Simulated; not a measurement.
# Geometry relaxation, with input and output: HgTe (part 1 of 3)

The run: geometry relaxation of HgTe (slab, 8 atoms in the cell). Method and program: DFT r2SCAN, scalar-relativistic, plane waves, PAW, no spin polarisation.

The structure derives from an entry of the Crystallography Open Database. The input holds or restrains some coordinates. It belongs to a series of runs on one base structure; here: clean slab, lower half held. Figures and captions count atoms from 1; the log counts them from 0 in places.

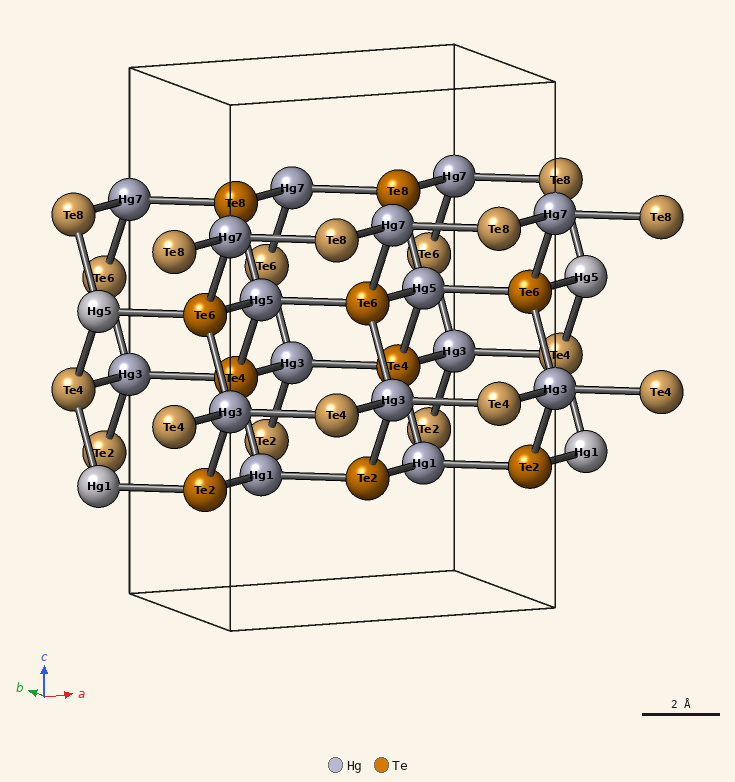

Figure 1. The structure as given in the input (ball-and-stick view of the 2 × 1 repeat of the cell, with the vacuum cut short, seen slightly off an axis; neighbours outside the cell are drawn fainter; atoms are numbered from 1 in the order of the input). An atom can appear more than once, as a periodic image.

### Summary

```json
{"quantity": "outcome", "value": "converged under the restraints of the input"}
{"quantity": "electrons treated", "value": "144"}
{"quantity": "free energy", "value": "−83291.0609 eV"}
{"quantity": "vacuum level above the Fermi level, top face", "value": "4.76 eV"}
{"quantity": "vacuum level above the Fermi level, bottom face", "value": "4.84 eV"}
{"quantity": "Fermi energy", "value": "0.125 eV"}
{"quantity": "gap on the k-point mesh", "value": "0.54 eV"}
{"quantity": "final volume", "value": "731.96 Å³"}
{"quantity": "vacuum level above the Fermi level (upper face)", "value": "4.76 eV"}
{"quantity": "largest force (length of the vector) at the end, held atoms and coordinates included", "value": "1.122 eV/Å"}
{"quantity": "hardware", "value": "4 threads of Arm Neoverse V2, 24 GiB of memory available, shared host"}
{"quantity": "wall time", "value": "4.9 min (CPU time 19 min)"}
{"quantity": "peak memory", "value": "3.3 GiB"}
```

### Remarks

The program warns: the exchange-correlation potential is rough where the density is thin. Spin–orbit coupling is left out, which matters for Hg.

### Input file
```yaml
crystal:
  lattice:
    - [4.6467708127, 0.0, 0.0]
    - [0.0, 6.5715263045, 0.0]
    - [0.0, 0.0, 23.970156219]
  atoms:
    - { symbol: Hg, position: [0.5, 0.5, 0.354607618] }
    - { symbol: Te, position: [0.0, 0.25, 0.354607618] }
    - { symbol: Hg, position: [0.0, 0.0, 0.4515358727] }
    - { symbol: Te, position: [0.5, 0.75, 0.4515358727] }
    - { symbol: Hg, position: [0.5, 0.5, 0.5484641273] }
    - { symbol: Te, position: [0.0, 0.25, 0.5484641273] }
    - { symbol: Hg, position: [0.0, 0.0, 0.645392382] }
    - { symbol: Te, position: [0.5, 0.75, 0.645392382] }
basis:
  ecutwfc: 500
kpoints:
  mp_grid: { grid: [6, 5, 1] }
hamiltonian:
  xc: r2scan
scf:
  occupations: { method: gaussian, width: 0.1 }
output:
  forces: true
  eigenvalues: true
  write_density: true
  write_potential: true
  elf: true
  volumetric_format: npy
relax:
  adjacent_minimum: "off"
  f_tol: 0.03
  max_steps: 70
  constraints: [{ sites: [0, 1, 2, 3] }]
efield:
  axis: 3
  dipole_correction: true
  ramp_width: 0.04
```

Launch command:
```bash
dft run input.yaml --threads 4 --pin off --max-ram 10240MiB --backend cpu --events-out ev --progress --plain --runs-dir out
```

### The program's output
```
Engine: dft, aarch64-unknown-linux-gnu
Pseudopotentials: kind: paw
Pseudopotential: Hg, paw, valence charge 20, recommended cutoff 500 eV (meta_gga), Hg.paw
Pseudopotential: Te, paw, valence charge 16, recommended cutoff 500 eV (meta_gga), Te.paw
Functional definition: r2SCAN
  parameter k0 = 0.174
  parameter k1 = 0.065
  parameter a1 = 4.9479
  exchange = r2scan_x(k0 = k0, k1 = k1, a1 = a1)
  correlation = r2scan_c
Crystal: 8 atoms, lattice volume = 731.962 Å³
Basis set: ecut = 500 eV, 18565 PW (Γ), exchange–correlation on 144×192×720 points (64 copies of the dense FFT grid, shifted against one another)
Bands: 87, of which v1, the nominal top of the filled ones, is band 72 counted from 1 (71 counted from 0)
Symmetry: 2 space group operations
k-points: 12 of 30 (time reversal used)
Non-local potential: Hg, projectors of the file, l = 0: 3, l = 1: 2, l = 2: 2, l = 3: 1
Non-local potential: Te, projectors of the file, l = 0: 2, l = 1: 2, l = 2: 2, l = 3: 2
PAW form: soft (Blöchl's): semilocal exchange-correlation on the pseudo side does not see the compensation charge
PAW frozen core: Hg, regenerated for the run's functional (the file was generated under x = pbe(κ = 0.804, μ = 0.2195149727645171), c = pbe(β = 0.06672455060314922))
PAW frozen core: Te, regenerated for the run's functional (the file was generated under x = pbe(κ = 0.804, μ = 0.2195149727645171), c = pbe(β = 0.06672455060314922))
PAW one-centre angular grid: Hg, 590 points (default); XC on 160 Gauss nodes
PAW one-centre angular grid: Te, 590 points (default); XC on 160 Gauss nodes
Initial density: superposition of atomic densities (neutral atoms: chi_scale 0, normalization atom), corrected by the library's trained network
Initial wavefunctions: pseudopotential atomic-orbital guess
Functional: x = r2scan, c = r2scan; τ floored in thin density (d = 2e-4 eV/Å³)
SCF iter   1: F=—  HF=-83290.585713 eV  |F-HF|=—  |Δ(HF+E_count)|=         —  Δρ=3.77e-3  dr2=9.36e-2  dr2_τ=5.81e-2  ethr=1.77e-3  p=-0.000 e·Å  D=-2.67e-14 V/Å  ΔV_dip=0.00 eV  dr2_dipole=3.64e-8  V_vac-E_F(+/−)=4.95/4.95 eV  ⟨swp⟩=10.8  Hψ=5118  notcnv=0  defer=33
efield: sawtooth ramp at fractional position 0.9800 (placed from the atoms, in the widest stretch of the axis that holds none; the zero of the levels goes with the place), width 0.0400; the density the first Hamiltonian is built on has a dipole p = -0.000 e·Å; the dipole correction subtracts the counter field D = -2.67e-14 V/Å, which shifts the + side's vacuum level by +0.00 eV against the − side's; the planar-averaged density in the ramp window peaks in size at 3.6e-6 e/Å³
preconditioner: auto → Resta (q_TF=auto, 2.081 Å⁻¹)  ε∞=2.3  [insulator: Δε(μ)=0.377 eV  Ē_g=10.280 eV  σ=0.100 eV  W_gap=0.99  n_scr=120 (ndim 8)  ℏωp=11.6 eV  f_vac=0.603  D(μ)=0.02/eV (n_scr^D=0)  ε∞_Penn≈2.3  vacuum switching on, ρ_ref=7.7e-3 e/Å³]
SCF iter   2: F=—  HF=-83290.588119 eV  |F-HF|=—  |Δ(HF+E_count)|=   2.41e-3  Δρ=1.59e-3  dr2=8.70e-3  dr2_τ=3.34e-3  ethr=6.50e-5  p=-0.000 e·Å  D=-3.36e-5 V/Å  ΔV_dip=0.00 eV  dr2_dipole=1.83e-7  V_vac-E_F(+/−)=4.93/4.92 eV  ⟨swp⟩=2.0  Hψ=1651  notcnv=0  defer=125
SCF iter   3: F=—  HF=-83290.591461 eV  |F-HF|=—  |Δ(HF+E_count)|=   3.34e-3  Δρ=7.64e-4  dr2=2.52e-3  dr2_τ=1.88e-4  ethr=6.04e-6  p=0.000 e·Å  D=5.07e-5 V/Å  ΔV_dip=-0.00 eV  dr2_dipole=6.54e-7  V_vac-E_F(+/−)=4.86/4.87 eV  ⟨swp⟩=3.0  Hψ=1478  notcnv=0  defer=125
SCF iter   4: F=—  HF=-83290.592830 eV  |F-HF|=—  |Δ(HF+E_count)|=   1.37e-3  Δρ=2.43e-4  dr2=1.29e-3  dr2_τ=4.66e-5  ethr=1.75e-6  p=-0.001 e·Å  D=-1.61e-4 V/Å  ΔV_dip=0.00 eV  dr2_dipole=6.25e-6  V_vac-E_F(+/−)=4.87/4.86 eV  ⟨swp⟩=2.0  Hψ=1328  notcnv=0  defer=125
SCF iter   5: F=—  HF=-83290.592881 eV  |F-HF|=—  |Δ(HF+E_count)|=   5.12e-5  Δρ=5.17e-5  dr2=4.36e-5  dr2_τ=1.74e-6  ethr=8.99e-7  p=0.001 e·Å  D=2.28e-4 V/Å  ΔV_dip=-0.01 eV  dr2_dipole=1.23e-5  V_vac-E_F(+/−)=4.84/4.84 eV  ⟨swp⟩=2.0  Hψ=1048  notcnv=0  defer=125
SCF iter   6: F=—  HF=-83290.592949 eV  |F-HF|=—  |Δ(HF+E_count)|=   6.83e-5  Δρ=3.61e-5  dr2=1.17e-4  dr2_τ=4.47e-7  ethr=1.56e-8  p=-0.002 e·Å  D=-4.89e-4 V/Å  ΔV_dip=0.01 eV  dr2_dipole=5.70e-5  V_vac-E_F(+/−)=4.85/4.83 eV  ⟨swp⟩=21.8  Hψ=11011  notcnv=0
SCF iter   7: F=-83290.592949 eV  HF=-83290.592946 eV  |F-HF|=2.80e-6  |Δ(HF+E_count)|=   3.68e-6  Δρ=1.44e-5  dr2=2.60e-6  dr2_τ=1.20e-7  ethr=1.56e-8  p=0.000 e·Å  D=4.42e-5 V/Å  ΔV_dip=-0.00 eV  dr2_dipole=4.86e-7  V_vac-E_F(+/−)=4.84/4.84 eV  ⟨swp⟩=15.8  Hψ=8490  notcnv=0
SCF 1 converged in 7 iterations: F = -83290.592949 eV  dr2 = 2.60e-6
  greatest PAW one-centre occupation: 1.001 electrons in one spin orbital (limit 2), on the Hg atom at site 4 (counted from 0), in its partial waves of l = 0
relax step   1: F+E_penalty+E_count = -83290.59294857 eV  Δ(F+E_penalty+E_count) = +0.000e0 eV  max|allowed force component| = 7.620e-1 eV/Å  Δτ_max = 0.0000 Å  (7 SCF iters, dr2 threshold 2.25e-5 eV, accepted)
Initial density: handed on by an earlier stage of this run
Initial wavefunctions: those handed on with the density
iter 1 solved again at ethr=5.47e-5 eV; its pass at ethr=3.10e-3 eV (dr2=7.88e-2 eV) is discarded
SCF iter   1: F=—  HF=-83289.917132 eV  |F-HF|=—  |Δ(HF+E_count)|=         —  Δρ=3.97e-3  dr2=8.34e-2  dr2_τ=6.97e0  ethr=5.47e-5  p=0.000 e·Å  D=4.39e-5 V/Å  ΔV_dip=-0.00 eV  dr2_dipole=1.05e-2  V_vac-E_F(+/−)=4.77/4.77 eV  ⟨swp⟩=1.8  Hψ=4095  notcnv=0  defer=117
efield: sawtooth ramp at fractional position 0.9800 (handed on by an earlier solve), width 0.0400; the density the first Hamiltonian is built on has a dipole p = 0.000 e·Å; the dipole correction subtracts the counter field D = 4.39e-5 V/Å, which shifts the + side's vacuum level by -0.00 eV against the − side's; the planar-averaged density in the ramp window peaks in size at 1.9e-6 e/Å³
preconditioner: auto → Resta (q_TF=auto, 2.081 Å⁻¹)  ε∞=2.3  [insulator: Δε(μ)=0.530 eV  Ē_g=10.215 eV  σ=0.100 eV  W_gap=1.00  n_scr=120 (ndim 8)  ℏωp=11.6 eV  f_vac=0.603  D(μ)=0.00/eV (n_scr^D=0)  ε∞_Penn≈2.3  vacuum switching on, ρ_ref=7.6e-3 e/Å³]
SCF iter   2: F=—  HF=-83290.874315 eV  |F-HF|=—  |Δ(HF+E_count)|=   9.57e-1  Δρ=2.27e-3  dr2=1.60e-1  dr2_τ=4.45e-3  ethr=5.47e-5  p=0.069 e·Å  D=1.70e-2 V/Å  ΔV_dip=-0.41 eV  dr2_dipole=5.58e-2  V_vac-E_F(+/−)=4.51/4.92 eV  ⟨swp⟩=3.0  Hψ=2257  notcnv=0  defer=117
SCF iter   3: F=—  HF=-83290.850252 eV  |F-HF|=—  |Δ(HF+E_count)|=   2.41e-2  Δρ=1.65e-3  dr2=2.70e-2  dr2_τ=1.05e-3  ethr=5.47e-5  p=0.003 e·Å  D=7.47e-4 V/Å  ΔV_dip=-0.02 eV  dr2_dipole=2.22e-4  V_vac-E_F(+/−)=4.78/4.79 eV  ⟨swp⟩=1.7  Hψ=1221  notcnv=0  defer=120
SCF iter   4: F=—  HF=-83290.848190 eV  |F-HF|=—  |Δ(HF+E_count)|=   2.06e-3  Δρ=8.40e-4  dr2=9.69e-3  dr2_τ=3.69e-4  ethr=1.87e-5  p=0.011 e·Å  D=2.60e-3 V/Å  ΔV_dip=-0.06 eV  dr2_dipole=3.53e-3  V_vac-E_F(+/−)=4.79/4.85 eV  ⟨swp⟩=2.0  Hψ=1424  notcnv=0  defer=121
SCF iter   5: F=—  HF=-83290.848736 eV  |F-HF|=—  |Δ(HF+E_count)|=   5.46e-4  Δρ=3.00e-4  dr2=1.37e-3  dr2_τ=7.04e-5  ethr=6.73e-6  p=-0.013 e·Å  D=-3.24e-3 V/Å  ΔV_dip=0.08 eV  dr2_dipole=2.28e-4  V_vac-E_F(+/−)=4.87/4.79 eV  ⟨swp⟩=2.0  Hψ=1739  notcnv=0  defer=121
SCF iter   6: F=—  HF=-83290.848669 eV  |F-HF|=—  |Δ(HF+E_count)|=   6.64e-5  Δρ=1.37e-4  dr2=2.17e-4  dr2_τ=1.12e-5  ethr=9.55e-7  p=-0.009 e·Å  D=-2.27e-3 V/Å  ΔV_dip=0.05 eV  dr2_dipole=6.96e-7  V_vac-E_F(+/−)=4.87/4.82 eV  ⟨swp⟩=2.0  Hψ=1182  notcnv=0  defer=121
SCF iter   7: F=—  HF=-83290.848721 eV  |F-HF|=—  |Δ(HF+E_count)|=   5.17e-5  Δρ=6.64e-5  dr2=5.30e-5  dr2_τ=9.48e-7  ethr=1.51e-7  p=-0.010 e·Å  D=-2.46e-3 V/Å  ΔV_dip=0.06 eV  dr2_dipole=4.91e-6  V_vac-E_F(+/−)=4.87/4.81 eV  ⟨swp⟩=2.0  Hψ=1062  notcnv=0  defer=121
SCF iter   8: F=-83290.848714 eV  HF=-83290.848718 eV  |F-HF|=4.08e-6  |Δ(HF+E_count)|=   3.51e-6  Δρ=2.47e-5  dr2=6.51e-6  dr2_τ=1.47e-7  ethr=2.52e-8  p=-0.009 e·Å  D=-2.34e-3 V/Å  ΔV_dip=0.06 eV  dr2_dipole=4.51e-7  V_vac-E_F(+/−)=4.87/4.81 eV  ⟨swp⟩=21.6  Hψ=10471  notcnv=0
SCF 2 converged in 8 iterations: F = -83290.848714 eV  dr2 = 6.51e-6
relax step   2: F+E_penalty+E_count = -83290.84871362 eV  Δ(F+E_penalty+E_count) = -2.558e-1 eV  max|allowed force component| = 5.727e-1 eV/Å  Δτ_max = 0.1948 Å  (8 SCF iters, dr2 threshold 3.63e-5 eV, accepted)
SCF iter   1: F=—  HF=-83290.050303 eV  |F-HF|=—  |Δ(HF+E_count)|=         —  Δρ=3.85e-3  dr2=7.34e-2  dr2_τ=7.10e0  ethr=4.71e-4  p=-0.009 e·Å  D=-2.34e-3 V/Å  ΔV_dip=0.06 eV  dr2_dipole=1.04e-2  V_vac-E_F(+/−)=4.82/4.76 eV  ⟨swp⟩=5.4  Hψ=2925  notcnv=0  defer=116
efield: sawtooth ramp at fractional position 0.9800 (handed on by an earlier solve), width 0.0400; the density the first Hamiltonian is built on has a dipole p = -0.009 e·Å; the dipole correction subtracts the counter field D = -2.34e-3 V/Å, which shifts the + side's vacuum level by +0.06 eV against the − side's; the planar-averaged density in the ramp window peaks in size at 2.1e-6 e/Å³
preconditioner: auto → Resta (q_TF=auto, 2.081 Å⁻¹)  ε∞=2.3  [insulator: Δε(μ)=0.566 eV  Ē_g=10.243 eV  σ=0.100 eV  W_gap=1.00  n_scr=120 (ndim 8)  ℏωp=11.6 eV  f_vac=0.604  D(μ)=0.00/eV (n_scr^D=0)  ε∞_Penn≈2.3  vacuum switching on, ρ_ref=7.6e-3 e/Å³]
SCF iter   2: F=—  HF=-83291.007185 eV  |F-HF|=—  |Δ(HF+E_count)|=   9.57e-1  Δρ=2.14e-3  dr2=1.27e-1  dr2_τ=4.26e-3  ethr=5.10e-5  p=0.060 e·Å  D=1.49e-2 V/Å  ΔV_dip=-0.36 eV  dr2_dipole=4.03e-2  V_vac-E_F(+/−)=4.54/4.90 eV  ⟨swp⟩=3.0  Hψ=2524  notcnv=0  defer=122
SCF iter   3: F=—  HF=-83290.987215 eV  |F-HF|=—  |Δ(HF+E_count)|=   2.00e-2  Δρ=1.53e-3  dr2=2.24e-2  dr2_τ=9.56e-4  ethr=5.10e-5  p=0.002 e·Å  D=4.25e-4 V/Å  ΔV_dip=-0.01 eV  dr2_dipole=1.64e-4  V_vac-E_F(+/−)=4.78/4.79 eV  ⟨swp⟩=2.0  Hψ=1241  notcnv=0  defer=122
SCF iter   4: F=—  HF=-83290.985916 eV  |F-HF|=—  |Δ(HF+E_count)|=   1.30e-3  Δρ=7.57e-4  dr2=1.19e-2  dr2_τ=3.52e-4  ethr=1.56e-5  p=0.015 e·Å  D=3.81e-3 V/Å  ΔV_dip=-0.09 eV  dr2_dipole=5.18e-3  V_vac-E_F(+/−)=4.77/4.86 eV  ⟨swp⟩=2.0  Hψ=1928  notcnv=0  defer=122
SCF iter   5: F=—  HF=-83290.985976 eV  |F-HF|=—  |Δ(HF+E_count)|=   6.00e-5  Δρ=3.30e-4  dr2=1.28e-3  dr2_τ=7.75e-5  ethr=8.28e-6  p=-0.012 e·Å  D=-2.87e-3 V/Å  ΔV_dip=0.07 eV  dr2_dipole=2.40e-4  V_vac-E_F(+/−)=4.86/4.79 eV  ⟨swp⟩=2.0  Hψ=1387  notcnv=0  defer=122
SCF iter   6: F=—  HF=-83290.985924 eV  |F-HF|=—  |Δ(HF+E_count)|=   5.25e-5  Δρ=1.70e-4  dr2=2.85e-4  dr2_τ=1.26e-5  ethr=8.89e-7  p=-0.008 e·Å  D=-1.90e-3 V/Å  ΔV_dip=0.05 eV  dr2_dipole=5.71e-6  V_vac-E_F(+/−)=4.85/4.81 eV  ⟨swp⟩=2.0  Hψ=1202  notcnv=0  defer=122
SCF iter   7: F=—  HF=-83290.985962 eV  |F-HF|=—  |Δ(HF+E_count)|=   3.80e-5  Δρ=6.31e-5  dr2=4.48e-5  dr2_τ=9.24e-7  ethr=1.98e-7  p=-0.008 e·Å  D=-1.91e-3 V/Å  ΔV_dip=0.05 eV  dr2_dipole=3.54e-6  V_vac-E_F(+/−)=4.85/4.80 eV  ⟨swp⟩=2.0  Hψ=1297  notcnv=0  defer=122
SCF iter   8: F=-83290.985953 eV  HF=-83290.985957 eV  |F-HF|=3.61e-6  |Δ(HF+E_count)|=   4.92e-6  Δρ=2.38e-5  dr2=6.11e-6  dr2_τ=1.49e-7  ethr=1.42e-8  p=-0.007 e·Å  D=-1.79e-3 V/Å  ΔV_dip=0.04 eV  dr2_dipole=2.64e-7  V_vac-E_F(+/−)=4.85/4.81 eV  ⟨swp⟩=22.3  Hψ=10480  notcnv=0
SCF 3 converged in 8 iterations: F = -83290.985953 eV  dr2 = 6.11e-6
  greatest PAW one-centre occupation: 1.001 electrons in one spin orbital (limit 2), on the Hg atom at site 6 (counted from 0), in its partial waves of l = 0
relax step   3: F+E_penalty+E_count = -83290.98595335 eV  Δ(F+E_penalty+E_count) = -1.372e-1 eV  max|allowed force component| = 3.573e-1 eV/Å  Δτ_max = 0.1949 Å  (8 SCF iters, dr2 threshold 2.05e-5 eV, accepted)
```
